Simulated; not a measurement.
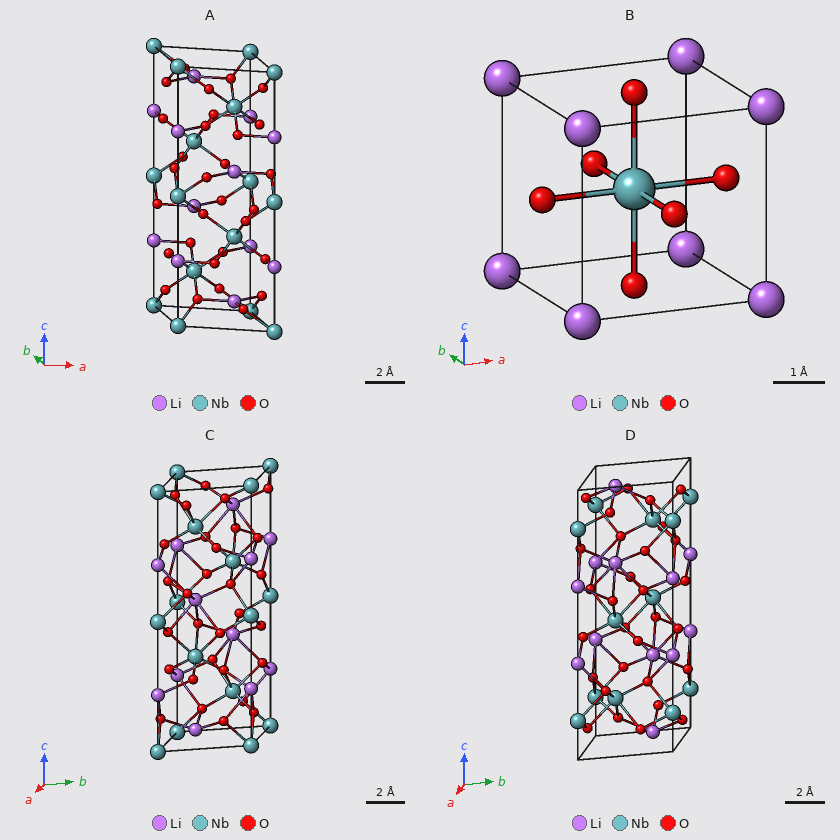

Four structures of LiNbO3, each relaxed to rest (conventional cells in solid outline, small ones repeated, each panel with its own scale). Method: DFT PBE, scalar-relativistic, plane waves, PAW, without spin polarisation.

Name the structure in each panel.

Answer. A: 30 atoms a cell on a rhombohedral (trigonal R) lattice, R-3c; B: cubic perovskite, Pm-3m; C: 30 atoms a cell on a rhombohedral (trigonal R) lattice, R3c; D: 30 atoms a cell on a rhombohedral (trigonal R) lattice, R-3.

Which of these is lowest in energy, and how far above it do the others lie?

Answer. C, then D (+18 meV/atom), A (+30 meV/atom) and B (+165 meV/atom), energies at zero smearing.

Collect the results in a table.

Answer.
| panel | structure | E − E(lowest) (meV/atom) | volume (Å³/atom) | gap (eV) |
| --- | --- | --- | --- | --- |
| C | R3c | 0 | 10.9 | 3.57 |
| D | R-3 | 18 | 11.5 | 3.97 |
| A | R-3c | 30 | 10.9 | 2.51 |
| B | Pm-3m | 165 | 12.4 | 1.70 |

Some of these may be structure types tried for this composition rather than known phases, and the most stable form need not be among them. Gaps are taken on the k-mesh, the band path or extra points of each run.

Run times: 4 timed runs behind this (PBE cell relaxation; inputs of 5 to 10 atoms) took 4.9 to 36 s of wall time each, on 1 to 4 threads of AMD EPYC 7R43 (Zen 3) or Intel Xeon 6975P-C (Granite Rapids). The hosts were shared, and the program was a development build.
